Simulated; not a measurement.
## Geometry relaxation, with input and output: CdS (part 3 of 3)

CdS (slab, 16 atoms in the cell); DFT PBE+D3(BJ), scalar-relativistic, plane waves, PAW, no spin polarisation; cutoff 420 eV, 2×2×1 k-mesh, Gaussian smearing of 0.05 eV. The structure derives from an entry of the Crystallography Open Database. The input holds or restrains some coordinates. It belongs to a series of runs on one base structure; here: clean slab, lower planes held.

Geometry of the input (Å; fractional positions):
```
8.2751  0.0000  0.0000
-4.1375  7.1664  0.0000
0.0000  0.0000  20.2229
S  0.5000  0.0000  0.3956
S  0.5000  0.5000  0.3956
S  0.0000  0.0000  0.3956
S  -0.0000  0.5000  0.3956
Cd 0.1667  0.8333  0.4374
Cd 0.1667  0.3333  0.4374
Cd 0.6667  0.8333  0.4374
Cd 0.6667  0.3333  0.4374
S  0.6667  0.8333  0.5626
S  0.6667  0.3333  0.5626
S  0.1667  0.8333  0.5626
S  0.1667  0.3333  0.5626
Cd 0.3333  0.6667  0.6044
Cd 0.3333  0.1667  0.6044
Cd 0.8333  0.6667  0.6044
Cd 0.8333  0.1667  0.6044
```

### Output, continued
```
--- Relaxed structure (10 steps of the walk, 10 accepted, 0 SCFs on fresh bases) ---
  F+E_penalty+E_count = -73261.98785394 eV   max|allowed force component| = 1.642e-2 eV/Å
  atoms:
    - { symbol: S, position: [0.49999999999999994, -3.4694469519536138e-18, 0.3955919191] }
    - { symbol: S, position: [0.49999999999999994, 0.49999999999999994, 0.3955919191] }
    - { symbol: S, position: [-8.095376221763629e-18, -3.4694469519536138e-18, 0.3955919191] }
    - { symbol: S, position: [0.0, 0.49999999999999994, 0.3955919191] }
    - { symbol: Cd, position: [0.16666666666666657, 0.8333333333333333, 0.4373551514999999] }
    - { symbol: Cd, position: [0.16666666666666663, 0.33333333333333337, 0.4373551514999999] }
    - { symbol: Cd, position: [0.6666666666666665, 0.8333333333333333, 0.4373551514999999] }
    - { symbol: Cd, position: [0.6666666666666666, 0.33333333333333337, 0.4373551514999999] }
    - { symbol: S, position: [0.6666666666666665, 0.8333333333333333, 0.5783400090216884] }
    - { symbol: S, position: [0.6666666666666666, 0.33333333333333337, 0.5783400090216884] }
    - { symbol: S, position: [0.16666666666666657, 0.8333333333333333, 0.5783400090216884] }
    - { symbol: S, position: [0.16666666666666663, 0.33333333333333337, 0.5783400090216884] }
    - { symbol: Cd, position: [0.3333333333333333, 0.6666666666666665, 0.5461915592100033] }
    - { symbol: Cd, position: [0.33333333333333337, 0.16666666666666663, 0.5461915592100033] }
    - { symbol: Cd, position: [0.8333333333333333, 0.6666666666666665, 0.5461915592100033] }
    - { symbol: Cd, position: [0.8333333333333333, 0.16666666666666663, 0.5461915592100033] }
```

### Trajectory as extended XYZ (Å, eV, eV/Å), 7 of the 10 frames kept, from step=1 to step=10
```
16
Lattice="8.2751 0.0000 0.0000 -4.1375 7.1664 0.0000 0.0000 0.0000 20.2229" Properties=species:S:1:pos:R:3:forces:R:3 step=1 energy=-73260.11934
S     4.1375    0.0000    8.0000    0.0000   0.0000   0.5841
S     2.0688    3.5832    8.0000    0.0000   0.0000   0.5841
S     0.0000    0.0000    8.0000    0.0000   0.0000   0.5841
S    -2.0688    3.5832    8.0000    0.0000   0.0000   0.5841
Cd   -2.0688    5.9720    8.8446    0.0000   0.0000  -1.2070
Cd    0.0000    2.3888    8.8446    0.0000   0.0000  -1.2070
Cd    2.0688    5.9720    8.8446    0.0000   0.0000  -1.2070
Cd    4.1375    2.3888    8.8446    0.0000   0.0000  -1.2070
S     2.0688    5.9720   11.3783    0.0000   0.0000   1.3404
S     4.1375    2.3888   11.3783    0.0000   0.0000   1.3404
S    -2.0688    5.9720   11.3783    0.0000   0.0000   1.3404
S     0.0000    2.3888   11.3783    0.0000   0.0000   1.3404
Cd    0.0000    4.7776   12.2229    0.0000   0.0000  -0.7174
Cd    2.0688    1.1944   12.2229    0.0000   0.0000  -0.7174
Cd    4.1375    4.7776   12.2229    0.0000   0.0000  -0.7174
Cd    6.2063    1.1944   12.2229    0.0000   0.0000  -0.7174
16
Lattice="8.2751 0.0000 0.0000 -4.1375 7.1664 0.0000 0.0000 0.0000 20.2229" Properties=species:S:1:pos:R:3:forces:R:3 step=3 energy=-73261.14364
S     4.1375    0.0000    8.0000    0.0000   0.0000   0.7316
S     2.0688    3.5832    8.0000    0.0000   0.0000   0.7316
S     0.0000    0.0000    8.0000    0.0000   0.0000   0.7316
S    -2.0688    3.5832    8.0000    0.0000   0.0000   0.7316
Cd   -2.0688    5.9720    8.8446    0.0000   0.0000  -0.7406
Cd    0.0000    2.3888    8.8446    0.0000   0.0000  -0.7406
Cd    2.0688    5.9720    8.8446    0.0000   0.0000  -0.7406
Cd    4.1375    2.3888    8.8446    0.0000   0.0000  -0.7406
S     2.0688    5.9720   11.6496    0.0000   0.0000   0.1551
S     4.1375    2.3888   11.6496    0.0000   0.0000   0.1551
S    -2.0688    5.9720   11.6496    0.0000   0.0000   0.1551
S     0.0000    2.3888   11.6496    0.0000   0.0000   0.1551
Cd    0.0000    4.7776   12.0203    0.0000   0.0000  -0.1461
Cd    2.0688    1.1944   12.0203    0.0000   0.0000  -0.1461
Cd    4.1375    4.7776   12.0203    0.0000   0.0000  -0.1461
Cd    6.2063    1.1944   12.0203    0.0000   0.0000  -0.1461
16
Lattice="8.2751 0.0000 0.0000 -4.1375 7.1664 0.0000 0.0000 0.0000 20.2229" Properties=species:S:1:pos:R:3:forces:R:3 step=4 energy=-73261.23609
S     4.1375    0.0000    8.0000    0.0000   0.0000   0.7532
S     2.0688    3.5832    8.0000    0.0000   0.0000   0.7532
S     0.0000    0.0000    8.0000    0.0000   0.0000   0.7532
S    -2.0688    3.5832    8.0000    0.0000   0.0000   0.7532
Cd   -2.0688    5.9720    8.8446    0.0000   0.0000  -0.7606
Cd    0.0000    2.3888    8.8446    0.0000   0.0000  -0.7606
Cd    2.0688    5.9720    8.8446    0.0000   0.0000  -0.7606
Cd    4.1375    2.3888    8.8446    0.0000   0.0000  -0.7606
S     2.0688    5.9720   11.6655    0.0000   0.0000   0.1154
S     4.1375    2.3888   11.6655    0.0000   0.0000   0.1154
S    -2.0688    5.9720   11.6655    0.0000   0.0000   0.1154
S     0.0000    2.3888   11.6655    0.0000   0.0000   0.1154
Cd    0.0000    4.7776   11.8332    0.0000   0.0000  -0.1082
Cd    2.0688    1.1944   11.8332    0.0000   0.0000  -0.1082
Cd    4.1375    4.7776   11.8332    0.0000   0.0000  -0.1082
Cd    6.2063    1.1944   11.8332    0.0000   0.0000  -0.1082
16
Lattice="8.2751 0.0000 0.0000 -4.1375 7.1664 0.0000 0.0000 0.0000 20.2229" Properties=species:S:1:pos:R:3:forces:R:3 step=5 energy=-73261.41336
S     4.1375    0.0000    8.0000    0.0000   0.0000   0.8363
S     2.0688    3.5832    8.0000    0.0000   0.0000   0.8363
S     0.0000    0.0000    8.0000    0.0000   0.0000   0.8363
S    -2.0688    3.5832    8.0000    0.0000   0.0000   0.8363
Cd   -2.0688    5.9720    8.8446    0.0000   0.0000  -0.7491
Cd    0.0000    2.3888    8.8446    0.0000   0.0000  -0.7491
Cd    2.0688    5.9720    8.8446    0.0000   0.0000  -0.7491
Cd    4.1375    2.3888    8.8446    0.0000   0.0000  -0.7491
S     2.0688    5.9720   11.7408    0.0000   0.0000   0.1795
S     4.1375    2.3888   11.7408    0.0000   0.0000   0.1795
S    -2.0688    5.9720   11.7408    0.0000   0.0000   0.1795
S     0.0000    2.3888   11.7408    0.0000   0.0000   0.1795
Cd    0.0000    4.7776   11.6382    0.0000   0.0000  -0.2667
Cd    2.0688    1.1944   11.6382    0.0000   0.0000  -0.2667
Cd    4.1375    4.7776   11.6382    0.0000   0.0000  -0.2667
Cd    6.2063    1.1944   11.6382    0.0000   0.0000  -0.2667
16
Lattice="8.2751 0.0000 0.0000 -4.1375 7.1664 0.0000 0.0000 0.0000 20.2229" Properties=species:S:1:pos:R:3:forces:R:3 step=7 energy=-73261.86425
S     4.1375    0.0000    8.0000    0.0000   0.0000   0.7557
S     2.0688    3.5832    8.0000    0.0000   0.0000   0.7557
S     0.0000    0.0000    8.0000    0.0000   0.0000   0.7557
S    -2.0688    3.5832    8.0000    0.0000   0.0000   0.7557
Cd   -2.0688    5.9720    8.8446    0.0000   0.0000  -0.4713
Cd    0.0000    2.3888    8.8446    0.0000   0.0000  -0.4713
Cd    2.0688    5.9720    8.8446    0.0000   0.0000  -0.4713
Cd    4.1375    2.3888    8.8446    0.0000   0.0000  -0.4713
S     2.0688    5.9720   11.8894    0.0000   0.0000  -0.2784
S     4.1375    2.3888   11.8894    0.0000   0.0000  -0.2784
S    -2.0688    5.9720   11.8894    0.0000   0.0000  -0.2784
S     0.0000    2.3888   11.8894    0.0000   0.0000  -0.2784
Cd    0.0000    4.7776   11.2467    0.0000   0.0000  -0.0057
Cd    2.0688    1.1944   11.2467    0.0000   0.0000  -0.0057
Cd    4.1375    4.7776   11.2467    0.0000   0.0000  -0.0057
Cd    6.2063    1.1944   11.2467    0.0000   0.0000  -0.0057
16
Lattice="8.2751 0.0000 0.0000 -4.1375 7.1664 0.0000 0.0000 0.0000 20.2229" Properties=species:S:1:pos:R:3:forces:R:3 step=9 energy=-73261.98576
S     4.1375    0.0000    8.0000    0.0000   0.0000   0.6476
S     2.0688    3.5832    8.0000    0.0000   0.0000   0.6476
S     0.0000    0.0000    8.0000    0.0000   0.0000   0.6476
S    -2.0688    3.5832    8.0000    0.0000   0.0000   0.6476
Cd   -2.0688    5.9720    8.8446    0.0000   0.0000  -0.6435
Cd    0.0000    2.3888    8.8446    0.0000   0.0000  -0.6435
Cd    2.0688    5.9720    8.8446    0.0000   0.0000  -0.6435
Cd    4.1375    2.3888    8.8446    0.0000   0.0000  -0.6435
S     2.0688    5.9720   11.6977    0.0000   0.0000   0.0433
S     4.1375    2.3888   11.6977    0.0000   0.0000   0.0433
S    -2.0688    5.9720   11.6977    0.0000   0.0000   0.0433
S     0.0000    2.3888   11.6977    0.0000   0.0000   0.0433
Cd    0.0000    4.7776   11.0802    0.0000   0.0000  -0.0474
Cd    2.0688    1.1944   11.0802    0.0000   0.0000  -0.0474
Cd    4.1375    4.7776   11.0802    0.0000   0.0000  -0.0474
Cd    6.2063    1.1944   11.0802    0.0000   0.0000  -0.0474
16
Lattice="8.2751 0.0000 0.0000 -4.1375 7.1664 0.0000 0.0000 0.0000 20.2229" Properties=species:S:1:pos:R:3:forces:R:3 step=10 energy=-73261.98785
S     4.1375    0.0000    8.0000    0.0000   0.0000   0.6253
S     2.0688    3.5832    8.0000    0.0000   0.0000   0.6253
S     0.0000    0.0000    8.0000    0.0000   0.0000   0.6253
S    -2.0688    3.5832    8.0000    0.0000   0.0000   0.6253
Cd   -2.0688    5.9720    8.8446    0.0000   0.0000  -0.6306
Cd    0.0000    2.3888    8.8446    0.0000   0.0000  -0.6306
Cd    2.0688    5.9720    8.8446    0.0000   0.0000  -0.6306
Cd    4.1375    2.3888    8.8446    0.0000   0.0000  -0.6306
S     2.0688    5.9720   11.6957    0.0000   0.0000  -0.0111
S     4.1375    2.3888   11.6957    0.0000   0.0000  -0.0111
S    -2.0688    5.9720   11.6957    0.0000   0.0000  -0.0111
S     0.0000    2.3888   11.6957    0.0000   0.0000  -0.0111
Cd    0.0000    4.7776   11.0456    0.0000   0.0000   0.0164
Cd    2.0688    1.1944   11.0456    0.0000   0.0000   0.0164
Cd    4.1375    4.7776   11.0456    0.0000   0.0000   0.0164
Cd    6.2063    1.1944   11.0456    0.0000   0.0000   0.0164
```

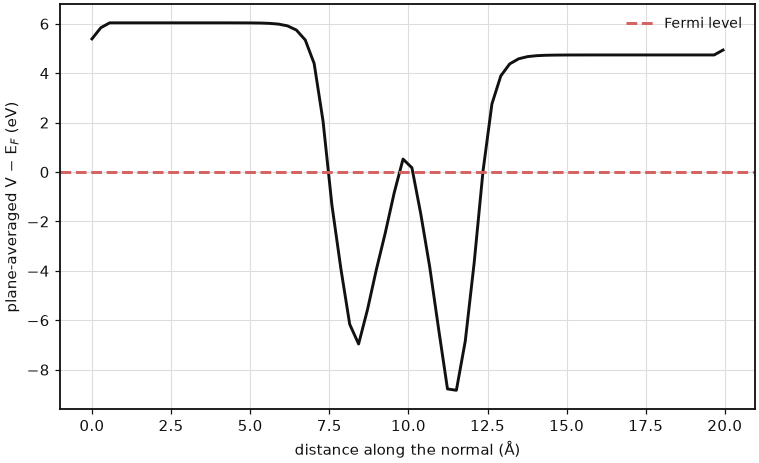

**Figure 1.** Plane average of the electrostatic potential energy of an electron across the cell, from the Fermi level. The vacuum level lies 4.74 eV above the Fermi level on the upper side and 6.04 eV on the lower.

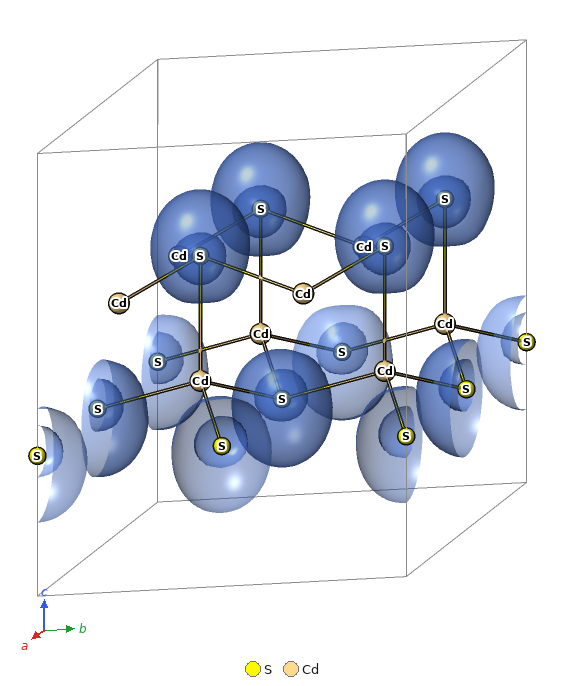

**Figure 2.** Isosurface of the electron localisation function at 0.75 (blue), seen slightly off an axis. Only the valence region is drawn (cores and ρ < 0.01 e/Å³ removed). Sticks mark near contacts. Profiles from the grid: Cd–S (2.48 Å): the ELF is about 0.35 at the midpoint. Cd–S (2.53 Å): the ELF is about 0.35 at the midpoint. The plotted fields are those of the smooth pseudo-waves, so they aren't physical inside the PAW spheres.

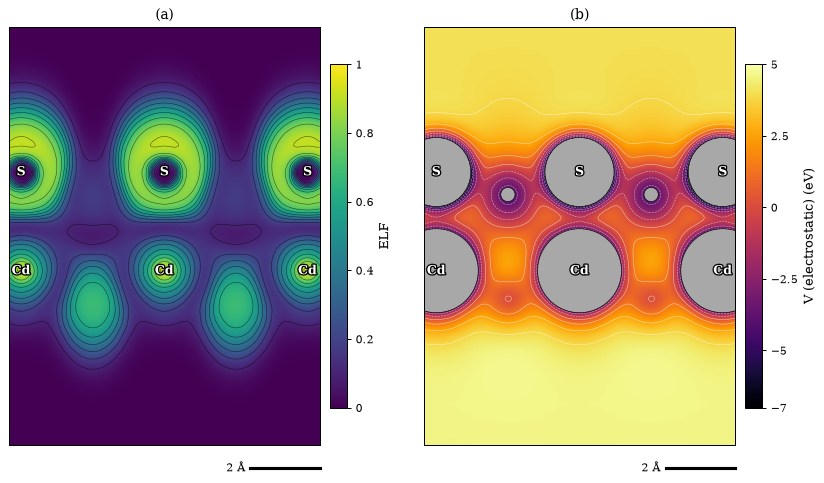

**Figure 3.** (a) electron localisation function; (b) electrostatic potential energy of an electron on the (010) plane of the calculation cell, a cut from vacuum to vacuum. Grey discs, where drawn, cover atomic cores. Cd–S (2.85 Å): the ELF peaks at about 0.80 in the valence shell of S, 0.9 Å from its nucleus, and drops to about 0.10 between the two atoms. The strong features right at Cd lie inside the PAW spheres (semicore, d or f shells) and say nothing about bonding.

### Summary

| quantity | value |
| --- | --- |
| outcome | converged under the restraints of the input |
| electrons treated | 208 |
| free energy | −73261.9879 eV |
| vacuum level above the Fermi level, top face | 4.74 eV |
| vacuum level above the Fermi level, bottom face | 6.04 eV |
| Fermi energy | −1.051 eV |
| gap on the k-point mesh | 1.05 eV |
| final volume | 1199.27 Å³ |
| vacuum level above the Fermi level (upper face) | 4.74 eV |
| largest force (length of the vector) at the end, held atoms and coordinates included | 0.631 eV/Å |
| wall time | 73 s (CPU time 4.5 min) |
| peak memory | 1.8 GiB |
